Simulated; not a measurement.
Run report: AlN, geometry relaxation (part 2 of 3)

AlN (slab, 48 atoms in the cell); DFT PBE+D3(BJ), scalar-relativistic, plane waves, PAW, no spin polarisation; cutoff 420 eV, 3×2×1 k-mesh, Gaussian smearing of 0.05 eV. The structure derives from an entry of the Crystallography Open Database. The input holds or restrains some coordinates. It belongs to a series of runs on one base structure; here: clean slab, lower planes held.

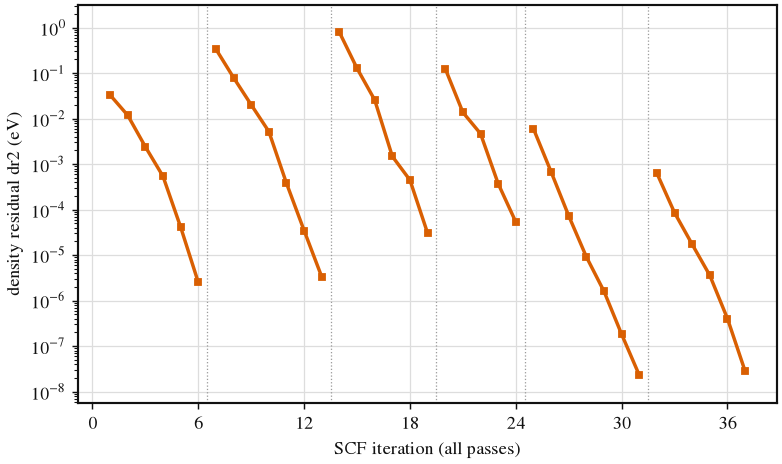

Convergence of the self-consistent field: density residual dr2 against the SCF iteration. The dotted lines part the SCF passes of the relaxation: geometry steps, rejected trials and re-solves on a re-selected basis. The 6 passes take 5 to 7 iterations each, 37 in all.

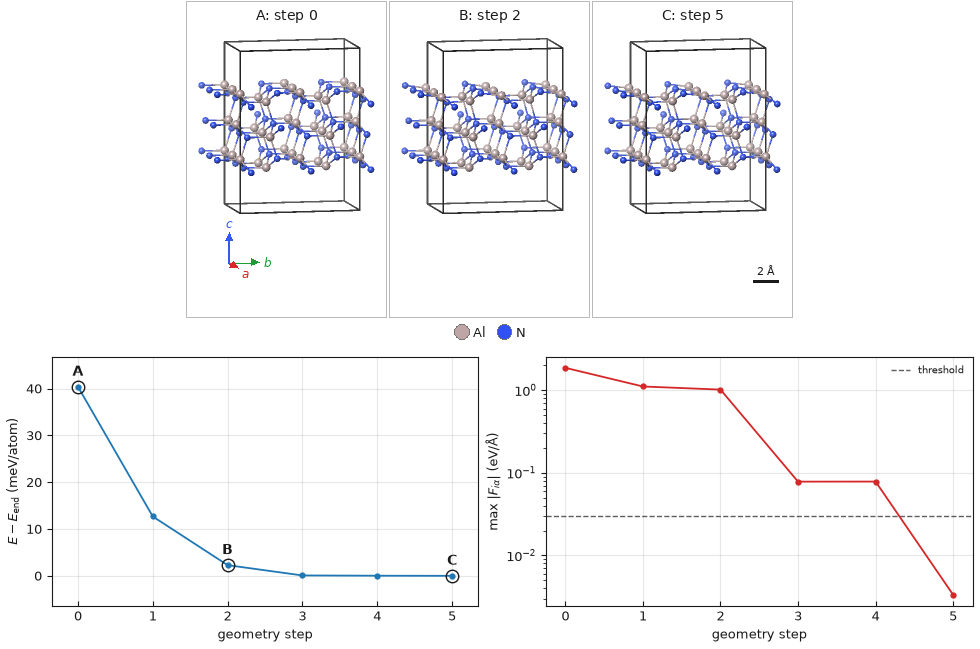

Frames of the restrained relaxation (ball-and-stick view of the cell of the calculation, with the vacuum cut short (origin shifted), with bonded neighbours outside it, seen slightly off an axis) above the curves, on which the letters mark them (the first geometry is step 0 here and step 1 in the log).

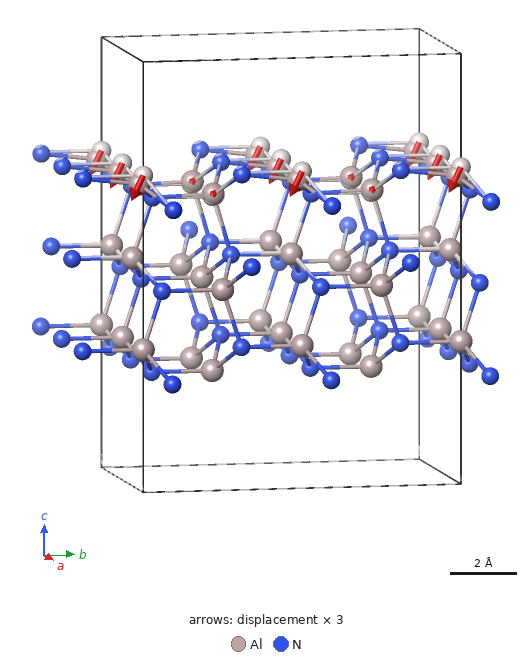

Start (faint) and end (solid) with the displacements as red arrows, magnified 3 times (ball-and-stick view of the cell of the calculation, with the vacuum cut short (origin shifted), with bonded neighbours outside it, seen slightly off an axis). The energy falls by 40.4 meV per atom in 5 geometry steps. The largest force component left free by the constraints goes from 1.9 to 0.0033 eV/Å. The largest moves, 0.29 Å, are those of Al41, Al42, Al43 and Al44. Largest moves by element: Al 0.29 Å, N 0.05 Å. The lattice vectors keep their values. Among the contacts that change: Al41–N45 1.901 → 1.770 Å, N29–Al33 1.889 → 1.969 Å, Al25–N37 1.889 → 1.949 Å, Al33–N45 1.889 → 1.834 Å. Among the angles that change: Al25–N37–Al41 110.8° → 101.3°, N37–Al43–N47 108.1° → 116.4°, N46–Al34–N48 110.8° → 116.0°. (Atoms are counted from 1 in the order of the input.)

```
WARN: The output density's exchange-correlation potential varies sharply where the density is thin. Do not read a vacuum level from v_tot or v_xc, or from such a field of the output density. On a cell that repeats whose density bears no net charge and no dipole along the vacuum's axis use v_es (v_loc + v_h of the components); under efield.dipole_correction with no amplitude use v_es + v_field, which holds any external_charges[].barrier, or the levels of the report's work_function block, which leave it out; under a non-zero efield.amplitude the vacuum is tilted and has no level; on a cell that repeats and bears such a dipole with no correction it is tilted too, and efield.dipole_correction with no amplitude gives each side of its ramp a level where efield: is served; in a cell that repeats whose density bears a net charge (total_charge, or a fill off its count) it is curved and has none; of a slab under crystal.periodic whose density bears no net charge use v_es, which has a level on each side, short of where the two are joined; of another it falls or rises all the way out and has none; of a slab beside external_charges read slab_vacuum_level instead, which it has where they leave it neutral. The grid or the basis barely resolves most such structure, and the values can differ between equally converged runs; as a rule a tighter scf.convergence.dr2_threshold does not remove it. Where the density itself ripples (under the LDA too) a higher basis.ecutwfc lessens it. The files hold the spikes' plane waves up to the density's cutoff. Files: v_tot_of_output_density and the like, and their columns of v_z.tsv (output.write_potential); v_xc_of_output_density and the like, and their columns of v_comp_z.tsv (output.write_potential_components). Measured: with its Gaussian average of σ = 0.25 Å subtracted twice, the exchange-correlation potential is over 0.1 eV at 96 of the grid points where the equally averaged density (valence and model cores) is under 1e-3 e/Å³, and 0.215 eV at the most among them, at an averaged density of 6.1e-7 e/Å³. The input density's (outcome.potential() and, of a run that writes arrays, v_tot and v_xc) is over 0.1 eV, so measured, at 76 points of its own thin density, 0.206 eV at the most. See output.write_potential in the manual, Limitations
SCF converged after 6 iterations
Free energy (F): -22173.016762 eV
Harris-Foulkes:  -22173.016762 eV  (|F-HF|=1.13e-8)
Internal energy: -22173.016762 eV  (E = F + TS)
E sigma→0 (E₀):  -22173.016762 eV
Fermi energy:    0.284144 eV
Dipole field:    D = -0.017207 V/Å  (p = -0.131215 e·Å, saw-weighted, corrected)
Work function:   Φ+ = 4.5850 eV   Φ− = 4.2015 eV
Levels:          The Fermi level and band energies are counted from a zero that moves with the ramp; work functions are not
--- Per-component energies (eV) ---
  E_band       = -1152.730296
  E_kinetic    = 3788.244791
  E_local      = -89504.628349  (includes V_loc(G=0)·N_el)
  E_nonlocal   = 1335.433343
  E_hartree    = 43176.082273
  E_xc         = -2427.674779
  E_vxc        = -2568.417613  (∫ρ·V_xc dr)
  E_paw        = -14281.169512  (= ΣΔE_a)
  E_vpaw       = -555.466213  (= ΣTr[D̂ρ^β])
  E_aug_tail   = 0.002299  (compensation charges beyond the density's cutoff)
  E_efield     = 0.001129  (sawtooth field / dipole correction)
  E_vefield    = -0.071992  (∫n·V_field dr)
  E_ewald      = 35750.350383
  E_disp       = -9.658339  (pairwise vdW)
  E_smearing   = -0.000000  (= −TS)
  E_closure    = 0.000000  (closes the sum)
  Σ components = -22173.016762   (vs F -22173.016762, Δ=0.00e0)
--- Forces (eV/Å), atoms counted from 1 ---
  atom   1  Al     0.00000000    -1.81051981     1.87872156
  atom   2  Al     0.00000000    -1.81051981     1.87872156
  atom   3  Al     0.00000000    -1.81051981     1.87872156
  atom   4  Al     0.00000000    -1.81051981     1.87872156
  atom   5  N      0.00000000     0.79979500     0.35103794
  atom   6  N      0.00000000     0.79979500     0.35103794
  atom   7  N      0.00000000     0.79979500     0.35103794
  atom   8  N      0.00000000     0.79979500     0.35103794
  atom   9  Al    -0.00000000     1.01526457    -1.72075184
  atom  10  Al    -0.00000000     1.01526457    -1.72075184
  atom  11  Al    -0.00000000     1.01526457    -1.72075184
  atom  12  Al    -0.00000000     1.01526457    -1.72075184
  atom  13  N     -0.00000000     0.31966887    -1.31439641
  atom  14  N     -0.00000000     0.31966887    -1.31439641
  atom  15  N     -0.00000000     0.31966887    -1.31439641
  atom  16  N     -0.00000000     0.31966887    -1.31439641
  atom  17  Al     0.00000000    -0.31989618     0.36082886
  atom  18  Al     0.00000000    -0.31989618     0.36082886
  atom  19  Al     0.00000000    -0.31989618     0.36082886
  atom  20  Al     0.00000000    -0.31989618     0.36082886
  atom  21  N      0.00000000    -0.00477261     0.44958741
  atom  22  N      0.00000000    -0.00477261     0.44958741
  atom  23  N      0.00000000    -0.00477261     0.44958741
  atom  24  N      0.00000000    -0.00477261     0.44958741
  atom  25  Al     0.00000000     0.00010937     0.00334165
  atom  26  Al     0.00000000     0.00010937     0.00334165
  atom  27  Al     0.00000000     0.00010937     0.00334165
  atom  28  Al     0.00000000     0.00010937     0.00334165
  atom  29  N     -0.00000000     0.00112979    -0.00269628
  atom  30  N     -0.00000000     0.00112979    -0.00269628
  atom  31  N     -0.00000000     0.00112979    -0.00269628
  atom  32  N     -0.00000000     0.00112979    -0.00269628
  atom  33  Al    -0.00000000    -0.00251567    -0.00083443
  atom  34  Al    -0.00000000    -0.00251567    -0.00083443
  atom  35  Al    -0.00000000    -0.00251567    -0.00083443
  atom  36  Al    -0.00000000    -0.00251567    -0.00083443
  atom  37  N     -0.00000000    -0.00089368    -0.00061098
  atom  38  N     -0.00000000    -0.00089368    -0.00061098
  atom  39  N     -0.00000000    -0.00089368    -0.00061098
  atom  40  N     -0.00000000    -0.00089368    -0.00061098
  atom  41  Al    -0.00000000    -0.00056590    -0.00086707
  atom  42  Al    -0.00000000    -0.00056590    -0.00086707
  atom  43  Al    -0.00000000    -0.00056590    -0.00086707
  atom  44  Al    -0.00000000    -0.00056590    -0.00086707
  atom  45  N     -0.00000000     0.00325732    -0.00332802
  atom  46  N     -0.00000000     0.00325732    -0.00332802
  atom  47  N     -0.00000000     0.00325732    -0.00332802
  atom  48  N     -0.00000000     0.00325732    -0.00332802
  max |Σ_I F_I| component: 2.44e-4 eV/Å
--- Band table (eV) ---
  k-point 0: bands = ["-16.0835", "-15.4306", "-15.4268", "-15.2878", "-14.6552", "-14.6143", "-14.5870", "-14.5698", "-14.5107", "-14.4316", "-14.3234", "-14.0119", "-13.8871", "-13.7796", "-13.7699", "-13.6239", "-13.4709", "-13.1408", "-13.0833", "-12.9267", "-12.8706", "-12.7199", "-12.4631", "-12.3957", "-6.7937", "-6.6537", "-6.5084", "-6.3997", "-6.3639", "-6.3059", "-6.1935", "-6.1739", "-6.1290", "-6.0651", "-5.8865", "-5.8459", "-5.5369", "-5.4101", "-5.4053", "-4.9302", "-4.8338", "-4.7954", "-4.6948", "-4.6751", "-4.6249", "-4.5545", "-4.2500", "-4.1981", "-4.0652", "-4.0464", "-4.0234", "-3.8313", "-3.7823", "-3.5820", "-3.1960", "-2.9983", "-2.9798", "-2.9475", "-2.9259", "-2.9191", "-2.8863", "-2.7912", "-2.7271", "-2.6819", "-2.6488", "-2.6199", "-2.6134", "-2.4166", "-2.3677", "-2.2534", "-2.2437", "-2.2248", "-2.1988", "-2.1980", "-2.1662", "-2.1013", "-2.0365", "-2.0017", "-1.9949", "-1.8798", "-1.7606", "-1.7466", "-1.6182", "-1.2866", "-1.2532", "-1.0792", "-1.0041", "-0.9712", "-0.9547", "-0.8487", "-0.7772", "-0.7699", "-0.6974", "-0.6407", "-0.5079", "-0.4632", "1.0315", "1.3111", "2.1983", "2.4819", "2.4901", "2.6653", "3.2853", "3.4329", "4.2473", "4.3158", "4.5441", "4.5655", "4.5893", "4.7360", "4.8128", "4.8548", "4.8912", "4.8967", "4.9495", "4.9640", "5.1382", "5.1742", "5.2773", "5.4878", "5.5542", "5.5615", "5.5705", "5.6187", "5.6940", "5.7468", "5.9713", "6.0474", "6.1124", "6.1722", "6.1942", "6.3097", "6.5998", "6.6215", "6.6677", "6.8831", "7.1126", "7.1335", "7.1799", "7.1948", "7.2813", "7.3197", "7.3755", "7.7845"]
  k-point 1: bands = ["-15.8716", "-15.8716", "-15.2976", "-15.2976", "-14.5410", "-14.5410", "-14.5323", "-14.5323", "-14.4831", "-14.4831", "-14.2259", "-14.2259", "-13.8672", "-13.8672", "-13.6870", "-13.6870", "-13.3209", "-13.3209", "-12.8992", "-12.8992", "-12.8874", "-12.8874", "-12.4301", "-12.4301", "-6.5156", "-6.5156", "-6.4254", "-6.4254", "-6.3671", "-6.3671", "-6.0327", "-6.0327", "-6.0111", "-6.0111", "-5.9748", "-5.9748", "-5.5959", "-5.5959", "-5.4362", "-5.4362", "-5.2721", "-5.2721", "-5.0821", "-5.0821", "-3.9878", "-3.9878", "-3.8417", "-3.8417", "-3.8047", "-3.8047", "-3.6173", "-3.6173", "-3.5522", "-3.5522", "-3.5074", "-3.5074", "-3.4740", "-3.4740", "-3.0781", "-3.0781", "-2.7153", "-2.7153", "-2.6233", "-2.6233", "-2.5343", "-2.5343", "-2.3249", "-2.3249", "-2.2704", "-2.2704", "-2.2532", "-2.2532", "-2.1971", "-2.1971", "-2.1077", "-2.1077", "-2.0884", "-2.0884", "-1.8107", "-1.8107", "-1.7958", "-1.7958", "-1.6812", "-1.6812", "-1.1654", "-1.1654", "-1.0658", "-1.0658", "-0.8511", "-0.8511", "-0.7705", "-0.7705", "-0.6000", "-0.6000", "-0.5820", "-0.5820", "1.3377", "1.3377", "2.3179", "2.3179", "2.5092", "2.5092", "3.1791", "3.1791", "4.2909", "4.2909", "4.4621", "4.4621", "4.6550", "4.6550", "4.7538", "4.7538", "4.8984", "4.8984", "4.9835", "4.9835", "5.1030", "5.1030", "5.1866", "5.1866", "5.6001", "5.6001", "5.8027", "5.8027", "5.8920", "5.8920", "5.9275", "5.9275", "5.9650", "5.9650", "6.3728", "6.3728", "6.6791", "6.6791", "7.0189", "7.0189", "7.0607", "7.0607", "7.3895", "7.3895", "7.4449", "7.4449", "7.7389", "7.7389"]
  k-point 2: bands = ["-15.8378", "-15.2283", "-15.2236", "-15.2005", "-15.0890", "-14.7546", "-14.7451", "-14.6187", "-14.4982", "-14.3992", "-14.3420", "-14.1680", "-14.0127", "-13.9700", "-13.7722", "-13.5931", "-13.3279", "-13.0611", "-13.0259", "-12.9501", "-12.9271", "-12.6452", "-12.5845", "-12.5127", "-6.4903", "-6.0652", "-6.0263", "-6.0154", "-5.9820", "-5.9170", "-5.9010", "-5.8627", "-5.8488", "-5.6542", "-5.5899", "-5.5708", "-5.3788", "-5.1788", "-5.1551", "-5.0594", "-4.9544", "-4.8874", "-4.8277", "-4.8073", "-4.5278", "-4.4694", "-4.4192", "-4.4186", "-4.3188", "-4.1848", "-4.1455", "-4.0461", "-4.0211", "-3.7050", "-3.6840", "-3.6500", "-3.6436", "-3.5432", "-3.4707", "-3.2331", "-2.9449", "-2.9108", "-2.9008", "-2.8621", "-2.7792", "-2.6905", "-2.4914", "-2.4872", "-2.4306", "-2.3632", "-2.2849", "-2.2619", "-2.1863", "-2.1305", "-2.1026", "-2.0698", "-1.9799", "-1.9504", "-1.8559", "-1.8482", "-1.8259", "-1.8117", "-1.7782", "-1.7281", "-1.7245", "-1.4363", "-1.3718", "-1.2995", "-0.8880", "-0.8761", "-0.8366", "-0.7821", "-0.7254", "-0.6264", "-0.6238", "-0.4959", "1.4626", "1.5370", "2.0668", "2.0889", "2.6192", "2.9054", "3.2666", "3.2793", "4.4076", "4.6456", "4.7268", "4.7533", "4.9189", "5.0264", "5.2088", "5.2513", "5.2599", "5.3202", "5.3782", "5.3903", "5.5893", "5.6399", "5.7613", "5.8960", "5.9250", "5.9500", "6.0071", "6.0219", "6.1243", "6.1760", "6.2422", "6.3557", "6.4651", "6.5147", "6.5915", "6.6830", "6.8281", "6.8589", "6.9395", "6.9811", "7.0863", "7.1712", "7.1929", "7.3104", "7.4311", "7.4622", "7.4912", "7.5239"]
```

Time and hardware: a run of the PBE+D3(BJ) relaxation behind this (48 atoms in its input) needed 82 s of wall time on 4 threads of Intel Xeon 6975P-C (Granite Rapids), with a peak memory of 3 GiB. Command: `dft run input.yaml --threads 4 --pin off --max-ram 10240MiB --backend cpu --events-out ev --progress --plain --runs-dir out`. The host was shared with other jobs. The program was a development build.
